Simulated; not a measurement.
# Run report: C12O, single-point calculation (part 2 of 3)

Continued. System: C12O (slab, 13 atoms in the cell). Method: DFT PBE+D3(BJ), scalar-relativistic, plane waves, PAW, PAW set soft_1, spin-polarised; cutoff 420 eV, 6×8×1 k-mesh, Gaussian smearing of 0.05 eV, collinear spins. The structure derives from an entry of the Crystallography Open Database.

Geometry of the input (Å; fractional positions):
```
4.9299  0.0000  0.0000
-1.2325  3.4328  0.0000
0.0000  0.0000  22.1277
C  0.4018  0.6072  0.1808
C  0.9018  0.6072  0.1808
C  0.1626  0.6506  0.2122
C  0.6626  0.6506  0.2122
C  0.1840  0.7362  0.2751
C  0.6840  0.7362  0.2751
C  0.4447  0.7789  0.3058
C  0.9447  0.7789  0.3058
C  0.4675  0.8698  0.3716
C  0.9675  0.8698  0.3716
C  0.2272  0.9085  0.3989
C  0.7272  0.9085  0.3989
O  0.4772  1.1585  0.5119
```

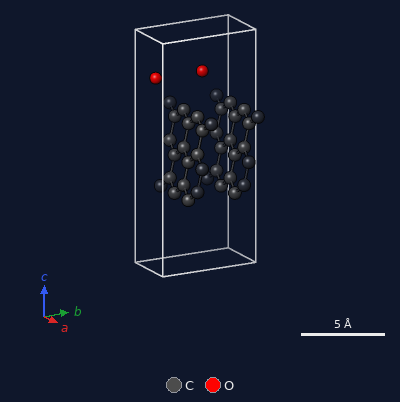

The structure (ball-and-stick view of the 1 × 2 repeat of the cell, with the vacuum cut short, seen slightly off an axis; neighbours outside the cell are drawn fainter). An atom can appear more than once, as a periodic image.

Log, continued
```
SCF iter   1: F=—  HF=-3568.452724 eV  |F-HF|=—  |Δ(HF+E_count)|=         —  Δρ=4.45e-2 (↑3.48e-2 ↓4.45e-2)  dr2=3.79e1  dr2_m=6.98e-1  M=2.422 μB ∫|m|=3.265 μB  β_m=1.00  ethr=3.10e-3  p=-0.000 e·Å  D=-6.26e-8 V/Å  ΔV_dip=0.00 eV  dr2_dipole=9.79e0  V_vac-E_F(+/−)=8.58/8.58 eV  ⟨swp⟩=7.2  Hψ=10388  notcnv=0  defer=55
efield: sawtooth ramp at fractional position 0.8263 (placed from the atoms, in the widest stretch of the axis that holds none; the zero of the levels goes with the place), width 0.0400; the density the first Hamiltonian is built on has a dipole p = -0.000 e·Å; the dipole correction subtracts the counter field D = -6.26e-8 V/Å, which shifts the + side's vacuum level by +0.00 eV against the − side's; the planar-averaged density in the ramp window peaks in size at 6.4e-7 e/Å³
preconditioner: auto → LDOS  [metal: Δε(μ)=0.011 eV  Ē_g=13.785 eV  σ=0.050 eV  W_gap=0.13  n_scr=54 (ndim 8)  ℏωp=14.1 eV  f_vac=0.578  D(μ)=5.92/eV (n_scr^D=24)]
spin=Collinear: LDOS preconditioning applied to the charge; magnetization (m = ρ↑ − ρ↓) channel mixes plain (no charge-response kernel on spin).
SCF iter   2: F=—  HF=-3564.478753 eV  |F-HF|=—  |Δ(HF+E_count)|=    3.97e0  Δρ=2.66e-2 (↑2.66e-2 ↓2.64e-2)  dr2=2.35e1  dr2_m=5.10e-2  M=2.199 μB ∫|m|=3.709 μB  β_m=0.30  ethr=3.10e-3  p=0.059 e·Å  D=2.86e-2 V/Å  ΔV_dip=-0.63 eV  dr2_dipole=7.11e0  V_vac-E_F(+/−)=7.65/8.29 eV  ⟨swp⟩=2.0  Hψ=4254  notcnv=0  defer=382  κ⁻¹=1.0e0(r=1)
SCF iter   3: F=—  HF=-3565.217682 eV  |F-HF|=—  |Δ(HF+E_count)|=   7.39e-1  Δρ=7.71e-2 (↑2.02e-2 ↓7.71e-2)  dr2=9.85e1  dr2_m=5.80e0  M=-0.278 μB ∫|m|=1.443 μB  β_m=0.30  ethr=3.10e-3  p=0.243 e·Å  D=1.18e-1 V/Å  ΔV_dip=-2.60 eV  dr2_dipole=4.59e1  V_vac-E_F(+/−)=5.27/7.87 eV  ⟨swp⟩=3.4  Hψ=4297  notcnv=0  defer=379  κ⁻¹=4.6e-3(r=2)
SCF iter   4: F=—  HF=-3564.149788 eV  |F-HF|=—  |Δ(HF+E_count)|=    1.07e0  Δρ=5.94e-2 (↑1.19e-2 ↓5.94e-2)  dr2=6.58e1  dr2_m=2.47e0  M=0.106 μB ∫|m|=1.827 μB  β_m=0.30  ethr=3.10e-3  p=0.147 e·Å  D=7.10e-2 V/Å  ΔV_dip=-1.57 eV  dr2_dipole=2.87e1  V_vac-E_F(+/−)=6.40/7.98 eV  ⟨swp⟩=2.7  Hψ=4258  notcnv=0  defer=390  κ⁻¹=3.3e-3(r=3)
SCF iter   5: F=—  HF=-3565.086004 eV  |F-HF|=—  |Δ(HF+E_count)|=   9.36e-1  Δρ=5.35e-2 (↑1.81e-2 ↓5.35e-2)  dr2=6.78e1  dr2_m=1.37e0  M=0.055 μB ∫|m|=2.183 μB  β_m=0.30  ethr=3.10e-3  p=0.158 e·Å  D=7.65e-2 V/Å  ΔV_dip=-1.69 eV  dr2_dipole=2.88e1  V_vac-E_F(+/−)=6.37/8.06 eV  ⟨swp⟩=1.0  Hψ=2143  notcnv=0  defer=390  κ⁻¹=4.4e-5(r=4)
SCF iter   6: F=—  HF=-3565.018553 eV  |F-HF|=—  |Δ(HF+E_count)|=   6.75e-2  Δρ=4.73e-2 (↑2.31e-2 ↓4.73e-2)  dr2=5.83e1  dr2_m=7.91e-1  M=0.310 μB ∫|m|=2.621 μB  β_m=0.30  ethr=3.10e-3  p=0.123 e·Å  D=5.96e-2 V/Å  ΔV_dip=-1.32 eV  dr2_dipole=2.23e1  V_vac-E_F(+/−)=6.68/8.00 eV  ⟨swp⟩=1.0  Hψ=2147  notcnv=0  defer=390  κ⁻¹=3.6e-5(r=5)
SCF iter   7: F=—  HF=-3564.831360 eV  |F-HF|=—  |Δ(HF+E_count)|=   1.87e-1  Δρ=4.29e-2 (↑2.65e-2 ↓4.29e-2)  dr2=5.16e1  dr2_m=4.89e-1  M=0.717 μB ∫|m|=2.859 μB  β_m=0.30  ethr=3.10e-3  p=0.069 e·Å  D=3.34e-2 V/Å  ΔV_dip=-0.74 eV  dr2_dipole=1.74e1  V_vac-E_F(+/−)=7.06/7.80 eV  ⟨swp⟩=1.0  Hψ=2143  notcnv=0  defer=390  κ⁻¹=9.2e-6(r=6)
SCF iter   8: F=—  HF=-3565.022702 eV  |F-HF|=—  |Δ(HF+E_count)|=   1.91e-1  Δρ=4.04e-2 (↑2.85e-2 ↓4.04e-2)  dr2=5.01e1  dr2_m=3.14e-1  M=0.935 μB ∫|m|=2.960 μB  β_m=0.30  ethr=3.10e-3  p=0.045 e·Å  D=2.20e-2 V/Å  ΔV_dip=-0.49 eV  dr2_dipole=1.56e1  V_vac-E_F(+/−)=7.12/7.60 eV  ⟨swp⟩=1.0  Hψ=1735  notcnv=0  defer=390  κ⁻¹=8.7e-6(r=7)
SCF iter   9: F=—  HF=-3566.036053 eV  |F-HF|=—  |Δ(HF+E_count)|=    1.01e0  Δρ=3.90e-2 (↑2.97e-2 ↓3.90e-2)  dr2=5.57e1  dr2_m=1.93e-1  M=0.847 μB ∫|m|=3.044 μB  β_m=0.30  ethr=3.10e-3  p=0.074 e·Å  D=3.56e-2 V/Å  ΔV_dip=-0.79 eV  dr2_dipole=1.78e1  V_vac-E_F(+/−)=6.53/7.31 eV  ⟨swp⟩=2.0  Hψ=2799  notcnv=0  defer=401  κ⁻¹=8.6e-6(r=8)
SCF iter  10: F=—  HF=-3566.633912 eV  |F-HF|=—  |Δ(HF+E_count)|=   5.98e-1  Δρ=3.79e-2 (↑3.12e-2 ↓3.79e-2)  dr2=5.70e1  dr2_m=1.06e-1  M=0.849 μB ∫|m|=3.066 μB  β_m=0.30  ethr=3.10e-3  p=0.109 e·Å  D=5.25e-2 V/Å  ΔV_dip=-1.16 eV  dr2_dipole=1.84e1  V_vac-E_F(+/−)=6.31/7.47 eV  ⟨swp⟩=1.2  Hψ=2056  notcnv=0  defer=401  κ⁻¹=9.3e-6(r=8)
SCF iter  11: F=—  HF=-3566.938283 eV  |F-HF|=—  |Δ(HF+E_count)|=   3.04e-1  Δρ=3.72e-2 (↑3.25e-2 ↓3.72e-2)  dr2=5.67e1  dr2_m=5.69e-2  M=0.887 μB ∫|m|=3.072 μB  β_m=0.30  ethr=3.10e-3  p=0.139 e·Å  D=6.71e-2 V/Å  ΔV_dip=-1.49 eV  dr2_dipole=1.83e1  V_vac-E_F(+/−)=6.28/7.76 eV  ⟨swp⟩=1.2  Hψ=2243  notcnv=0  defer=404  κ⁻¹=1.9e-4(r=8)
SCF iter  12: F=—  HF=-3563.009111 eV  |F-HF|=—  |Δ(HF+E_count)|=    3.93e0  Δρ=2.93e-2 (↑2.93e-2 ↓2.88e-2)  dr2=2.63e1  dr2_m=2.64e-1  M=1.076 μB ∫|m|=3.395 μB  β_m=1.00  ethr=3.10e-3  p=-0.240 e·Å  D=-1.16e-1 V/Å  ΔV_dip=2.56 eV  dr2_dipole=7.40e0  V_vac-E_F(+/−)=9.16/6.60 eV  ⟨swp⟩=2.8  Hψ=3417  notcnv=0  defer=404  κ⁻¹=1.1e-4(r=8)
SCF iter  13: F=—  HF=-3564.187810 eV  |F-HF|=—  |Δ(HF+E_count)|=    1.18e0  Δρ=3.51e-2 (↑3.28e-2 ↓3.51e-2)  dr2=4.08e1  dr2_m=5.37e-2  M=1.000 μB ∫|m|=3.404 μB  β_m=0.30  ethr=3.10e-3  p=-0.227 e·Å  D=-1.10e-1 V/Å  ΔV_dip=2.43 eV  dr2_dipole=1.08e1  V_vac-E_F(+/−)=8.62/6.19 eV  ⟨swp⟩=2.1  Hψ=2869  notcnv=0  defer=398  κ⁻¹=1.0e-4(r=8)
SCF iter  14: F=—  HF=-3562.659272 eV  |F-HF|=—  |Δ(HF+E_count)|=    1.53e0  Δρ=2.13e-2 (↑1.56e-2 ↓2.13e-2)  dr2=5.19e0  dr2_m=5.43e-1  M=1.765 μB ∫|m|=4.709 μB  β_m=1.00  ethr=3.10e-3  p=-0.210 e·Å  D=-1.01e-1 V/Å  ΔV_dip=2.24 eV  dr2_dipole=1.13e-1  V_vac-E_F(+/−)=8.89/6.65 eV  ⟨swp⟩=2.9  Hψ=4174  notcnv=0  defer=390  κ⁻¹=3.1e-5(r=8)
SCF iter  15: F=—  HF=-3562.552608 eV  |F-HF|=—  |Δ(HF+E_count)|=   1.07e-1  Δρ=1.63e-2 (↑1.63e-2 ↓1.49e-2)  dr2=8.31e0  dr2_m=6.80e-2  M=1.331 μB ∫|m|=4.858 μB  β_m=1.20  ethr=3.10e-3  p=-0.149 e·Å  D=-7.19e-2 V/Å  ΔV_dip=1.59 eV  dr2_dipole=3.11e0  V_vac-E_F(+/−)=8.23/6.64 eV  ⟨swp⟩=2.4  Hψ=3773  notcnv=0  defer=402
Mixer restart at iter 15: flushing history
spin-set hold released at iteration 15 (site moments' squared step at or under half its running peak, from the soft ceiling on): the magnetisation degrees of freedom join the quasi-Newton model from the next iteration; the mixer history was flushed
SCF iter  16: F=—  HF=-3562.492048 eV  |F-HF|=—  |Δ(HF+E_count)|=   6.06e-2  Δρ=1.33e-2 (↑1.33e-2 ↓1.15e-2)  dr2=1.38e0  dr2_m=2.85e-1  M=1.567 μB ∫|m|=5.817 μB  β_m=0.56  ethr=3.10e-3  p=-0.211 e·Å  D=-1.02e-1 V/Å  ΔV_dip=2.25 eV  dr2_dipole=5.17e-1  V_vac-E_F(+/−)=8.30/6.05 eV  ⟨swp⟩=2.0  Hψ=2728  notcnv=0  defer=402
density mixer auto → msr1: a metal under ldos (density of states about μ 0.92 of a free-electron gas's, 54 screened modes)
SCF iter  17: F=—  HF=-3562.909126 eV  |F-HF|=—  |Δ(HF+E_count)|=   4.17e-1  Δρ=1.12e-2 (↑7.86e-3 ↓1.12e-2)  dr2=3.97e-1  dr2_m=2.59e-1  M=2.000 μB ∫|m|=6.707 μB  β_m=0.78  ethr=2.56e-3  p=-0.268 e·Å  D=-1.30e-1 V/Å  ΔV_dip=2.87 eV  dr2_dipole=1.13e-1  V_vac-E_F(+/−)=8.04/5.17 eV  ⟨swp⟩=2.0  Hψ=2741  notcnv=0  defer=403
SCF iter  18: F=—  HF=-3563.128010 eV  |F-HF|=—  |Δ(HF+E_count)|=   2.19e-1  Δρ=6.55e-3 (↑1.74e-3 ↓6.55e-3)  dr2=4.23e-1  dr2_m=3.93e-2  M=2.000 μB ∫|m|=6.928 μB  β_m=0.78  ethr=7.35e-4  p=-0.242 e·Å  D=-1.17e-1 V/Å  ΔV_dip=2.58 eV  dr2_dipole=2.45e-2  V_vac-E_F(+/−)=7.57/4.99 eV  ⟨swp⟩=2.6  Hψ=4116  notcnv=0  defer=398
SCF iter  19: F=—  HF=-3563.117413 eV  |F-HF|=—  |Δ(HF+E_count)|=   1.06e-2  Δρ=4.33e-3 (↑1.12e-3 ↓4.33e-3)  dr2=2.23e-1  dr2_m=1.58e-2  M=2.000 μB ∫|m|=7.009 μB  β_m=0.89  ethr=7.35e-4  p=-0.225 e·Å  D=-1.09e-1 V/Å  ΔV_dip=2.41 eV  dr2_dipole=2.94e-2  V_vac-E_F(+/−)=7.43/5.02 eV  ⟨swp⟩=2.0  Hψ=2126  notcnv=0  defer=398
SCF iter  20: F=—  HF=-3563.107506 eV  |F-HF|=—  |Δ(HF+E_count)|=   9.91e-3  Δρ=3.53e-3 (↑1.13e-3 ↓3.53e-3)  dr2=1.44e-1  dr2_m=9.99e-3  M=2.000 μB ∫|m|=7.043 μB  β_m=0.86  ethr=4.14e-4  p=-0.216 e·Å  D=-1.04e-1 V/Å  ΔV_dip=2.31 eV  dr2_dipole=2.41e-2  V_vac-E_F(+/−)=7.34/5.04 eV  ⟨swp⟩=2.1  Hψ=3000  notcnv=0  defer=403
SCF iter  21: F=—  HF=-3563.093999 eV  |F-HF|=—  |Δ(HF+E_count)|=   1.35e-2  Δρ=2.27e-3 (↑7.22e-4 ↓2.27e-3)  dr2=5.50e-2  dr2_m=4.70e-3  M=2.000 μB ∫|m|=7.072 μB  β_m=0.93  ethr=2.67e-4  p=-0.203 e·Å  D=-9.81e-2 V/Å  ΔV_dip=2.17 eV  dr2_dipole=1.80e-2  V_vac-E_F(+/−)=7.23/5.06 eV  ⟨swp⟩=2.1  Hψ=3183  notcnv=0  defer=411
SCF iter  22: F=—  HF=-3563.095149 eV  |F-HF|=—  |Δ(HF+E_count)|=   1.15e-3  Δρ=1.27e-3 (↑5.94e-4 ↓1.27e-3)  dr2=1.91e-2  dr2_m=1.80e-3  M=2.000 μB ∫|m|=7.080 μB  β_m=0.91  ethr=1.02e-4  p=-0.185 e·Å  D=-8.96e-2 V/Å  ΔV_dip=1.98 eV  dr2_dipole=4.23e-3  V_vac-E_F(+/−)=7.12/5.13 eV  ⟨swp⟩=2.0  Hψ=3586  notcnv=0  defer=411
SCF iter  23: F=—  HF=-3563.098821 eV  |F-HF|=—  |Δ(HF+E_count)|=   3.67e-3  Δρ=1.15e-3 (↑4.19e-4 ↓1.15e-3)  dr2=9.62e-3  dr2_m=1.14e-3  M=2.000 μB ∫|m|=7.067 μB  β_m=0.90  ethr=3.54e-5  p=-0.172 e·Å  D=-8.30e-2 V/Å  ΔV_dip=1.84 eV  dr2_dipole=2.95e-5  V_vac-E_F(+/−)=6.99/5.16 eV  ⟨swp⟩=2.0  Hψ=3605  notcnv=0  defer=409
SCF iter  24: F=—  HF=-3563.100031 eV  |F-HF|=—  |Δ(HF+E_count)|=   1.21e-3  Δρ=8.15e-4 (↑2.74e-4 ↓8.15e-4)  dr2=3.79e-3  dr2_m=6.33e-4  M=2.000 μB ∫|m|=7.050 μB  β_m=0.95  ethr=1.78e-5  p=-0.170 e·Å  D=-8.21e-2 V/Å  ΔV_dip=1.82 eV  dr2_dipole=8.56e-4  V_vac-E_F(+/−)=6.99/5.17 eV  ⟨swp⟩=2.0  Hψ=3491  notcnv=0  defer=409
SCF iter  25: F=—  HF=-3563.101003 eV  |F-HF|=—  |Δ(HF+E_count)|=   9.72e-4  Δρ=7.27e-4 (↑2.85e-4 ↓7.27e-4)  dr2=2.79e-3  dr2_m=4.96e-4  M=2.000 μB ∫|m|=7.048 μB  β_m=0.94  ethr=7.02e-6  p=-0.172 e·Å  D=-8.31e-2 V/Å  ΔV_dip=1.84 eV  dr2_dipole=3.61e-4  V_vac-E_F(+/−)=7.00/5.17 eV  ⟨swp⟩=2.0  Hψ=3067  notcnv=0  defer=409
SCF iter  26: F=—  HF=-3563.101604 eV  |F-HF|=—  |Δ(HF+E_count)|=   6.01e-4  Δρ=5.94e-4 (↑1.98e-4 ↓5.94e-4)  dr2=1.18e-3  dr2_m=3.42e-4  M=2.000 μB ∫|m|=7.055 μB  β_m=0.38  ethr=5.17e-6  p=-0.172 e·Å  D=-8.33e-2 V/Å  ΔV_dip=1.84 eV  dr2_dipole=4.65e-5  V_vac-E_F(+/−)=6.99/5.15 eV  ⟨swp⟩=2.0  Hψ=3072  notcnv=0  defer=409
SCF iter  27: F=—  HF=-3563.102335 eV  |F-HF|=—  |Δ(HF+E_count)|=   7.31e-4  Δρ=4.92e-4 (↑8.96e-5 ↓4.92e-4)  dr2=2.92e-4  dr2_m=2.43e-4  M=2.000 μB ∫|m|=7.057 μB  β_m=0.82  ethr=2.19e-6  p=-0.173 e·Å  D=-8.37e-2 V/Å  ΔV_dip=1.85 eV  dr2_dipole=3.68e-6  V_vac-E_F(+/−)=6.99/5.14 eV  ⟨swp⟩=2.3  Hψ=3075  notcnv=0  defer=409
SCF iter  28: F=—  HF=-3563.103466 eV  |F-HF|=—  |Δ(HF+E_count)|=   1.13e-3  Δρ=4.81e-4 (↑7.07e-5 ↓4.81e-4)  dr2=2.70e-4  dr2_m=2.30e-4  M=2.000 μB ∫|m|=7.060 μB  β_m=0.91  ethr=5.41e-7  p=-0.173 e·Å  D=-8.38e-2 V/Å  ΔV_dip=1.85 eV  dr2_dipole=2.06e-7  V_vac-E_F(+/−)=6.98/5.12 eV  ⟨swp⟩=3.0  Hψ=3793  notcnv=0  defer=409
SCF iter  29: F=—  HF=-3563.103774 eV  |F-HF|=—  |Δ(HF+E_count)|=   3.09e-4  Δρ=2.96e-4 (↑8.65e-5 ↓2.96e-4)  dr2=1.97e-4  dr2_m=1.02e-4  M=2.000 μB ∫|m|=7.059 μB  β_m=0.87  ethr=4.99e-7  p=-0.173 e·Å  D=-8.38e-2 V/Å  ΔV_dip=1.85 eV  dr2_dipole=8.31e-7  V_vac-E_F(+/−)=6.98/5.12 eV  ⟨swp⟩=2.0  Hψ=3013  notcnv=0  defer=409
SCF iter  30: F=—  HF=-3563.104198 eV  |F-HF|=—  |Δ(HF+E_count)|=   4.23e-4  Δρ=2.12e-4 (↑6.27e-5 ↓2.12e-4)  dr2=1.24e-4  dr2_m=4.47e-5  M=2.000 μB ∫|m|=7.061 μB  β_m=0.95  ethr=3.66e-7  p=-0.173 e·Å  D=-8.38e-2 V/Å  ΔV_dip=1.85 eV  dr2_dipole=2.47e-6  V_vac-E_F(+/−)=6.98/5.12 eV  ⟨swp⟩=2.9  Hψ=3774  notcnv=0  defer=409
SCF iter  31: F=—  HF=-3563.104359 eV  |F-HF|=—  |Δ(HF+E_count)|=   1.61e-4  Δρ=2.46e-4 (↑5.17e-5 ↓2.46e-4)  dr2=1.19e-4  dr2_m=5.49e-5  M=2.000 μB ∫|m|=7.064 μB  β_m=0.98  ethr=2.30e-7  p=-0.174 e·Å  D=-8.39e-2 V/Å  ΔV_dip=1.86 eV  dr2_dipole=1.16e-6  V_vac-E_F(+/−)=6.98/5.12 eV  ⟨swp⟩=3.0  Hψ=3861  notcnv=0  defer=409
SCF iter  32: F=—  HF=-3563.104435 eV  |F-HF|=—  |Δ(HF+E_count)|=   7.58e-5  Δρ=1.29e-4 (↑3.72e-5 ↓1.29e-4)  dr2=3.64e-5  dr2_m=1.82e-5  M=2.000 μB ∫|m|=7.065 μB  β_m=0.99  ethr=2.21e-7  p=-0.174 e·Å  D=-8.40e-2 V/Å  ΔV_dip=1.86 eV  dr2_dipole=5.47e-7  V_vac-E_F(+/−)=6.98/5.12 eV  ⟨swp⟩=2.2  Hψ=3156  notcnv=0  defer=409
SCF iter  33: F=—  HF=-3563.104540 eV  |F-HF|=—  |Δ(HF+E_count)|=   1.05e-4  Δρ=1.14e-4 (↑2.85e-5 ↓1.14e-4)  dr2=2.99e-5  dr2_m=1.37e-5  M=2.000 μB ∫|m|=7.066 μB  β_m=0.99  ethr=6.75e-8  p=-0.174 e·Å  D=-8.40e-2 V/Å  ΔV_dip=1.86 eV  dr2_dipole=2.00e-6  V_vac-E_F(+/−)=6.98/5.12 eV  ⟨swp⟩=2.5  Hψ=3195  notcnv=0  defer=409
SCF iter  34: F=—  HF=-3563.104578 eV  |F-HF|=—  |Δ(HF+E_count)|=   3.83e-5  Δρ=8.05e-5 (↑2.92e-5 ↓8.05e-5)  dr2=2.33e-5  dr2_m=6.54e-6  M=2.000 μB ∫|m|=7.066 μB  β_m=1.00  ethr=5.53e-8  p=-0.174 e·Å  D=-8.40e-2 V/Å  ΔV_dip=1.86 eV  dr2_dipole=2.64e-6  V_vac-E_F(+/−)=6.98/5.12 eV  ⟨swp⟩=2.5  Hψ=3225  notcnv=0  defer=409
SCF iter  35: F=—  HF=-3563.104604 eV  |F-HF|=—  |Δ(HF+E_count)|=   2.58e-5  Δρ=4.59e-5 (↑3.09e-5 ↓4.59e-5)  dr2=2.53e-5  dr2_m=1.52e-6  M=2.000 μB ∫|m|=7.067 μB  β_m=0.79  ethr=4.31e-8  p=-0.174 e·Å  D=-8.40e-2 V/Å  ΔV_dip=1.86 eV  dr2_dipole=2.45e-6  V_vac-E_F(+/−)=6.98/5.12 eV  ⟨swp⟩=3.0  Hψ=3864  notcnv=0  defer=409
SCF iter  36: F=—  HF=-3563.104603 eV  |F-HF|=—  |Δ(HF+E_count)|=   1.47e-6  Δρ=1.92e-5 (↑1.28e-5 ↓1.92e-5)  dr2=4.44e-6  dr2_m=3.17e-7  M=2.000 μB ∫|m|=7.066 μB  β_m=0.67  ethr=4.31e-8  p=-0.174 e·Å  D=-8.40e-2 V/Å  ΔV_dip=1.86 eV  dr2_dipole=4.50e-7  V_vac-E_F(+/−)=6.98/5.12 eV  ⟨swp⟩=2.0  Hψ=3133  notcnv=0  defer=409
SCF iter  37: F=—  HF=-3563.104602 eV  |F-HF|=—  |Δ(HF+E_count)|=   1.90e-7  Δρ=9.36e-6 (↑7.46e-6 ↓9.36e-6)  dr2=1.01e-6  dr2_m=1.46e-7  M=2.000 μB ∫|m|=7.066 μB  β_m=0.64  ethr=8.22e-9  p=-0.174 e·Å  D=-8.40e-2 V/Å  ΔV_dip=1.86 eV  dr2_dipole=2.38e-7  V_vac-E_F(+/−)=6.98/5.12 eV  ⟨swp⟩=2.0  Hψ=3015  notcnv=0  defer=409
SCF iter  38: F=—  HF=-3563.104603 eV  |F-HF|=—  |Δ(HF+E_count)|=   2.31e-7  Δρ=3.50e-6 (↑2.06e-6 ↓3.50e-6)  dr2=5.82e-8  dr2_m=1.83e-8  M=2.000 μB ∫|m|=7.066 μB  β_m=0.64  ethr=1.85e-10  p=-0.174 e·Å  D=-8.39e-2 V/Å  ΔV_dip=1.86 eV  dr2_dipole=8.14e-11  V_vac-E_F(+/−)=6.98/5.12 eV  ⟨swp⟩=27.2  Hψ=22588  notcnv=0
iter 39 met the thresholds in force, and the SCF goes on: an eigenvalue changes by 2.78 meV, over its tolerance of 0.50 meV (output.eigenvalues, Limitations)
SCF iter  39: F=-3563.104603 eV  HF=-3563.104603 eV  |F-HF|=3.88e-9  |Δ(HF+E_count)|=   3.03e-8  Δρ=1.54e-6 (↑5.61e-7 ↓1.54e-6)  dr2=1.68e-8  dr2_m=2.74e-9  M=2.000 μB ∫|m|=7.066 μB  β_m=0.65  ethr=1.08e-10  p=-0.174 e·Å  D=-8.39e-2 V/Å  ΔV_dip=1.86 eV  dr2_dipole=3.68e-9  V_vac-E_F(+/−)=6.98/5.12 eV  ⟨swp⟩=12.0  Hψ=13443  notcnv=0
SCF iter  40: F=-3563.104603 eV  HF=-3563.104603 eV  |F-HF|=5.01e-9  |Δ(HF+E_count)|=   5.82e-9  Δρ=7.81e-7 (↑5.18e-7 ↓7.81e-7)  dr2=9.46e-9  dr2_m=8.87e-10  M=2.000 μB ∫|m|=7.065 μB  ethr=3.11e-11  p=-0.174 e·Å  D=-8.39e-2 V/Å  ΔV_dip=1.86 eV  dr2_dipole=3.04e-9  V_vac-E_F(+/−)=6.98/5.12 eV  ⟨swp⟩=9.4  Hψ=12804  notcnv=0
SCF 1 converged in 40 iterations: F = -3563.104603 eV  dr2 = 9.46e-9
  greatest PAW one-centre occupation: 0.893 electrons in one spin orbital (limit 2), on the O atom at site 12 (counted from 0), in its partial waves of l = 0
```

The PBE+D3(BJ) single point behind this (13 atoms in its input) took 3.8 min on 2 threads of Arm Neoverse N1, with a peak memory of 0.88 GiB. The command was `dft run input.yaml --threads 2 --pin off --max-ram 6144MiB --backend cpu --events-out ev --progress --plain --runs-dir out`. The host was shared, and the program was a development build.
